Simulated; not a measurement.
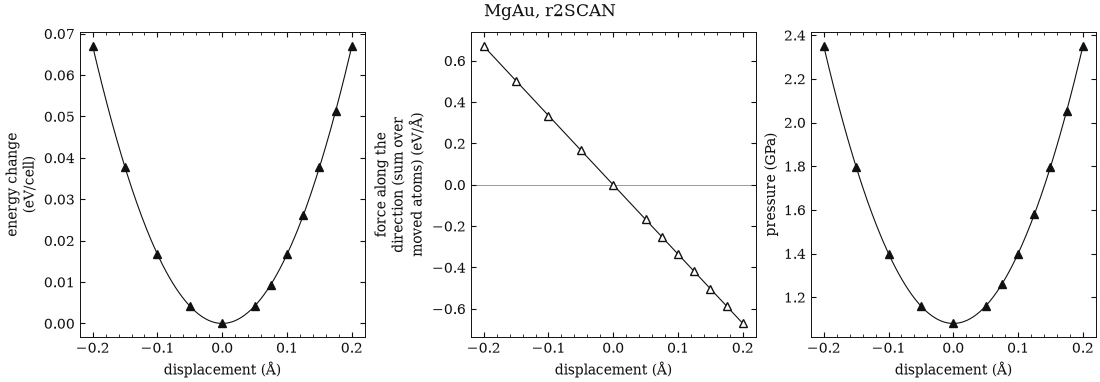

Computed with an electronic-structure code: all atoms of one element of a crystal moved along a line, all else fixed, by plane-wave density functional theory with PAW datasets, free energies less that of the undisturbed cell, pressure positive in compression; scalar-relativistic. Level: r2SCAN, no spin polarisation.

- wave cutoff: 500 eV
- k mesh: 14×14×14
- occupations: Gaussian
- smearing width: 0.15 eV
- k shift: (0, 0, 0) (mesh steps)
- start: as given
- moved element: Au
- direction: (−1, 0, 0) (Cartesian unit vector)

The given structure:
```yaml
crystal:
  lattice:
    - [3.25900, 0.00000, 0.00000]
    - [0.00000, 3.25900, 0.00000]
    - [0.00000, 0.00000, 3.25900]
  atoms:
    - { symbol: Mg, position: [0.50000, 0.50000, 0.50000] }
    - { symbol: Au, position: [0.00000, 0.00000, 0.00000] }
```

Energy change, force along the direction (sum over moved atoms) and pressure against displacement for MgAu, space group Pm-3m (No. 221).

The points at displacement −0.15, −0.05, 0.1 and 0.2 follow from computed ones by symmetry.

The energy rises on both sides of the starting structure, which is therefore the lowest of these points. The energy change is 0.0670 eV/cell at displacement −0.200 Å and 0.0670 eV/cell at 0.200 Å; the lowest computed point is at displacement 0.000 Å (0.0000 eV/cell), in a single well. The force along the direction (sum over moved atoms) falls from 0.67 eV/Å at displacement −0.200 Å to −0.67 eV/Å at 0.200 Å, and changes sign near 0.000 Å. The pressure goes from 2.350 GPa at displacement −0.200 Å to 2.350 GPa at 0.200 Å, not monotonically, with a low of 1.080 GPa at 0.000 Å. The harmonic force constant k (E = k x²/2 near the start) is 3.35 eV/Å².

Caveats: reference crystal is not relaxed.

Time and hardware: 8 of the runs behind this (r2SCAN single point; inputs of 2 atoms) needed 8.6 to 73 s of wall time each (median 54 s), on one thread of Arm Neoverse N1 or Arm Neoverse V2. Launch command: `dft run input.yaml --threads 1 --pin off --max-ram 2560MiB --backend cpu --events-out ev --progress --plain --runs-dir out`. The hosts were shared with other jobs. The program was a development build.
